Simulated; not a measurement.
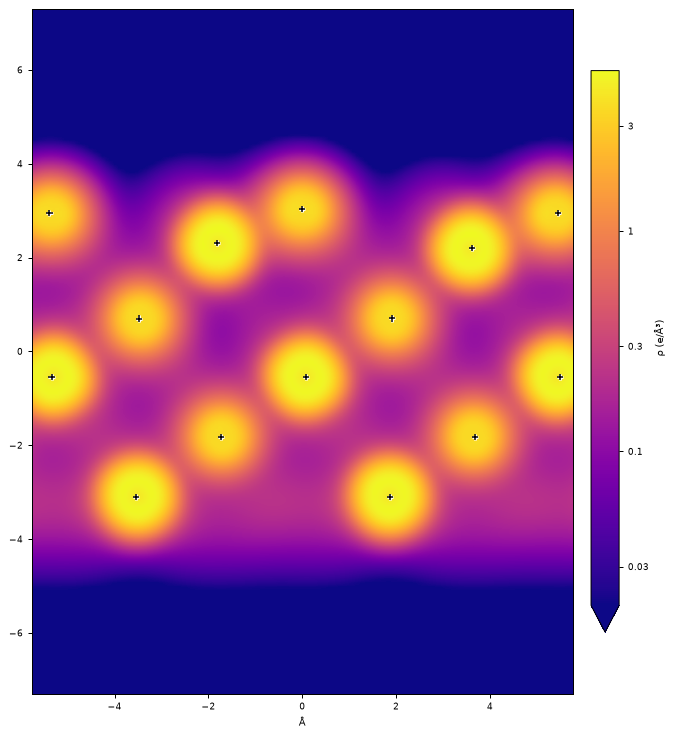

The valence pseudo-density on a plane through atoms (crosses mark nuclei in the plane).

These are results of DFT PBE, scalar-relativistic, plane waves, PAW, not measurements.

Candidates:
A. NbN (slab), a = 6.25 Å, b = 6.25 Å, c = 26.81 Å, α = 90.00°, β = 90.00°, γ = 120.00°. Not relaxed (largest force component 1.5 eV/Å).
B. NaAl₈Ga₈P₁₆ (cell charge +1, with a compensating background) (cell with a defect), a = 9.54 Å, b = 9.54 Å, c = 9.54 Å, α = 109.43°, β = 109.43°, γ = 109.55°. 

> Which candidate gave the map?

Candidate A: NbN on the (110) plane of the calculation cell, a cut from vacuum to vacuum, which holds Nb and N. Nb–N (1.97 Å): ρ is about 1 e/Å³ halfway.

Time and hardware: of two timed runs behind this, the shorter took 24 s of wall time and the longer 30 s, on 4 threads of Intel Xeon 6975P-C (Granite Rapids) or Intel Xeon Platinum 8375C (Ice Lake). Shared hosts; development build.
